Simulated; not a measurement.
```yaml
crystal:
  lattice:
    - [4.18985, 0.00000, 0.00000]
    - [-2.09493, 3.62852, 0.00000]
    - [0.00000, 0.00000, 13.72032]
  atoms:
    - { symbol: Sr, position: [0.00000, 0.00000, 0.00000] }
    - { symbol: Sr, position: [0.33333, 0.66667, 0.25000] }
    - { symbol: Sr, position: [0.00000, 0.00000, 0.50000] }
    - { symbol: Sr, position: [0.66667, 0.33333, 0.75000] }
```

Space group P6₃/mmc; a cell that goes back to a database of computed crystals (as listed there, or changed since), not necessarily the ambient phase.

Level of theory: DFT PBEsol, scalar-relativistic, plane waves, PAW.

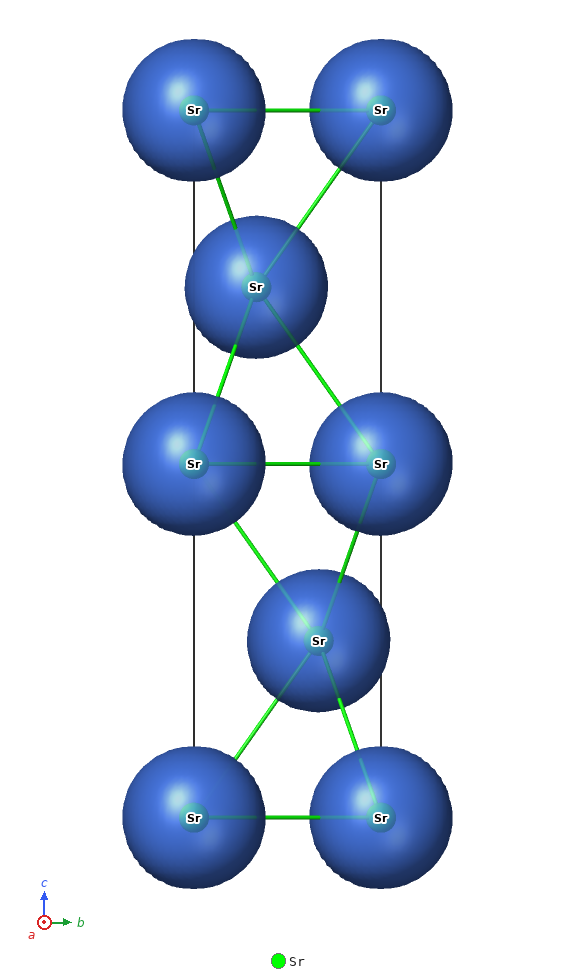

Sr. Isosurface of the valence pseudo-density at 0.1 e/Å³ (blue), seen along the a axis. Sticks mark near contacts.

The density is the valence pseudo-density of a PAW calculation; it isn't the true density close to the nuclei.

Q: How is the density connected at this value?

A: At this value the density breaks into separate islands; it holds about 80 % of the electrons treated as valence (semicore included). It bridges none of the near contacts. It is pinched off along the shortest Sr–Sr (4.19 Å) contacts. On the grid the lowest density along these lines, outside the cores, is 0.04 e/Å³ (Sr–Sr, 4.19 Å).

Run time: a run of the PBEsol cell relaxation behind this (4 atoms in its input) took 80 s of wall time on one thread of Arm Neoverse V1, with a peak memory of 0.54 GiB. Command: `dft run input.yaml --threads 1 --pin off --max-ram 2560MiB --backend cpu --events-out ev --progress --plain --runs-dir out`. The host was shared, so the time is rough. The program was a development build.
